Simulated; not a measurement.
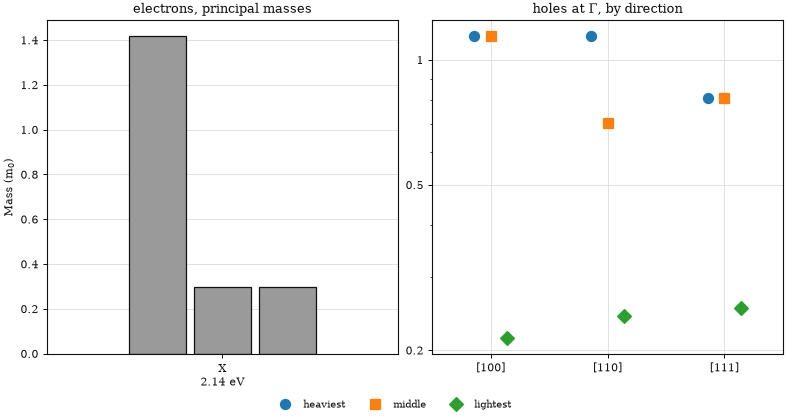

Effective masses at the band extrema of rocksalt CaS, space group Fm-3m (No. 225), 2 atoms in the primitive cell (cubic a = 5.686 Å), in units of the free-electron mass, from finite differences of the levels. Left, the three principal masses of each conduction valley, with its energy above the valence top; right, the masses of the bands that meet at the valence top.

Method: LDA, all-electron LAPW, no spin polarisation, no spin-orbit coupling, 8×8×8 k mesh.

Question: What are the masses of the lowest valley?

Answer: It lies at X, 2.14 eV above the valence top, with one mass of 1.42 and two of 0.299. Its 3 equivalent valleys give a density-of-states mass N^(2/3) (m1 m2 m3)^(1/3) = 1.04, and averaged over them a conductivity mass 3/(1/m1 + 1/m2 + 1/m3) = 0.406.

Question: How do the hole masses depend on direction?

Answer: Along [100] 1.14, 1.14 and 0.213; along [110] 1.14, 0.706 and 0.241; along [111] 0.809, 0.809 and 0.252.

LDA, GGA and most meta-GGA functionals understate gaps. Without spin-orbit coupling the bands that meet at the top aren't the heavy and light holes of experiment. An understated gap makes light masses too light.

Time and hardware: the run behind this (2 atoms in its input) took 3.6 s of wall time on one thread of Intel Xeon Platinum 8375C (Ice Lake), with a peak memory of 0.27 GiB. Launch command: `dft run input.yaml --threads 1 --pin off --max-ram 3072MiB --backend cpu --events-out ev --progress --plain --runs-dir out`. The host was shared with other jobs. The program was a development build.
